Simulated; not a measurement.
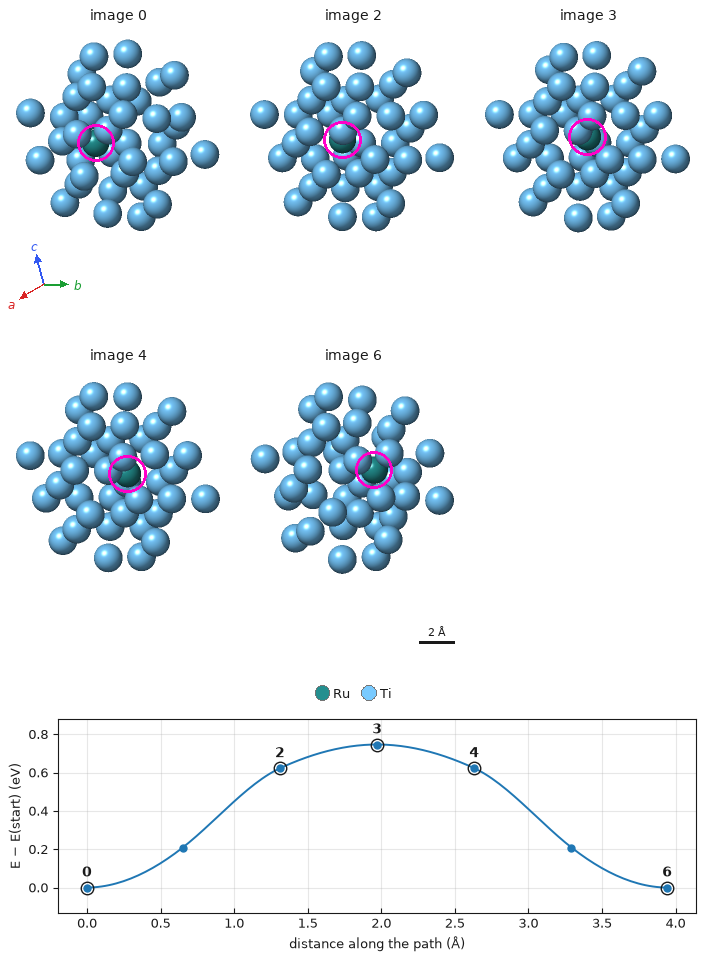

A nudged-elastic-band calculation for a defect cell of composition Ti14Ru (15 atoms in the cell). Images are numbered from 0 (start) to 6 (end). Style: spheres-only. Shown: the atoms within 5.5 Å of the middle of the path, from a free direction. The moving atom is ringed, with any periodic copies.

Level of theory: DFT PBE, scalar-relativistic, plane waves, PAW.

Input
```yaml
crystal:
  lattice:
    - [-4.1120350454, 4.1120350454, -4.1120350454]
    - [-4.1120350454, -4.1120350454, 4.1120350454]
    - [4.1120350454, 4.1120350454, 4.1120350454]
  atoms:
    - { symbol: Ru, position: [-0.0099718246, 0.0099718246, 0.0] }
    - { symbol: Ti, position: [0.7500504162, 0.0020869517, 0.2500323675] }
    - { symbol: Ti, position: [0.5376932704, 0.4623067296, 0.0] }
    - { symbol: Ti, position: [0.4411028519, 0.206966813, 0.2487598749] }
    - { symbol: Ti, position: [0.5024073423, 0.0168138337, 0.519221176] }
    - { symbol: Ti, position: [0.2828473337, 0.7171526663, 0.0] }
    - { symbol: Ti, position: [0.2479454157, 0.4999819512, 0.2500323675] }
    - { symbol: Ti, position: [0.2656350039, 0.2759962988, 0.5416313027] }
    - { symbol: Ti, position: [0.192342977, -0.041793062, 0.7512401251] }
    - { symbol: Ti, position: [0.041793062, 0.807657023, 0.2487598749] }
    - { symbol: Ti, position: [-0.0168138337, 0.4975926577, 0.480778824] }
    - { symbol: Ti, position: [-0.0020869517, 0.2499495838, 0.7499676325] }
    - { symbol: Ti, position: [0.7240037012, 0.7343649961, 0.4583686973] }
    - { symbol: Ti, position: [0.793033187, 0.5588971481, 0.7512401251] }
    - { symbol: Ti, position: [0.5000180488, 0.7520545843, 0.7499676325] }
basis:
  ecutwfc: 420
  xc_grid: 2
kpoints:
  mp_grid: { grid: [4, 4, 4], shift: [0.5, 0.5, 0.5] }
hamiltonian:
  xc: pbe
scf:
  occupations: { method: gaussian, width: 0.1 }
output:
  forces: true
neb:
  images: 5
  f_tol: 0.05
  max_iterations: 70
  order_check: false
  final_atoms:
    - { symbol: Ru, position: [-0.2400285074, 0.2400285074, 0.0] }
    - { symbol: Ti, position: [0.7520877449, 5.08156e-05, 0.2500322725] }
    - { symbol: Ti, position: [0.4671525168, 0.5328474832, 0.0] }
    - { symbol: Ti, position: [0.5576571577, 0.2917933203, 0.248759942] }
    - { symbol: Ti, position: [0.4843654243, -0.0259964604, 0.4583689639] }
    - { symbol: Ti, position: [0.2123074173, 0.7876925827, 0.0] }
    - { symbol: Ti, position: [0.2499814569, 0.4979445276, 0.2500322725] }
    - { symbol: Ti, position: [0.2475922419, 0.2331870866, 0.4807793285] }
    - { symbol: Ti, position: [0.3088972158, 0.0430333783, 0.751240058] }
    - { symbol: Ti, position: [-0.0430333783, 0.6911027842, 0.248759942] }
    - { symbol: Ti, position: [0.0259964604, 0.5156345757, 0.5416310361] }
    - { symbol: Ti, position: [-5.08156e-05, 0.2479122551, 0.7499677275] }
    - { symbol: Ti, position: [0.7668129134, 0.7524077581, 0.5192206715] }
    - { symbol: Ti, position: [0.7082066797, 0.4423428423, 0.751240058] }
    - { symbol: Ti, position: [0.5020554724, 0.7500185431, 0.7499677275] }
```

Command:
```bash
dft run input.yaml --threads 4 --pin off --max-ram 10240MiB --backend cpu --events-out ev --progress --plain --runs-dir out
```

### Read off the barrier and say what moves.

The barrier is about 0.75 eV in both directions, with image 3 at the top; the ends have the same energy. The Ru atom travels furthest, 2.68 Å from end to end, along [−1 1 0], on a straight line. At the highest image its nearest neighbour (Ti) is 2.56 Å away, against 2.64 Å at the start, and the surrounding atoms stand up to 0.11 Å off the mean of their end positions. The band converged in 6 iterations. The largest component of the band force went from 0.38 to 0.031 eV/Å. The climbing image converged on the top of the path. Its curvatures weren't checked.

Limits of the set-up: the periodic images lie only 7.1 Å apart, so the values are limited by the cell's size.

The run took 18 min on 4 threads of AMD EPYC 7R43 64-Core Processor (Zen 3) (shared host), peak memory 4.2 GiB.
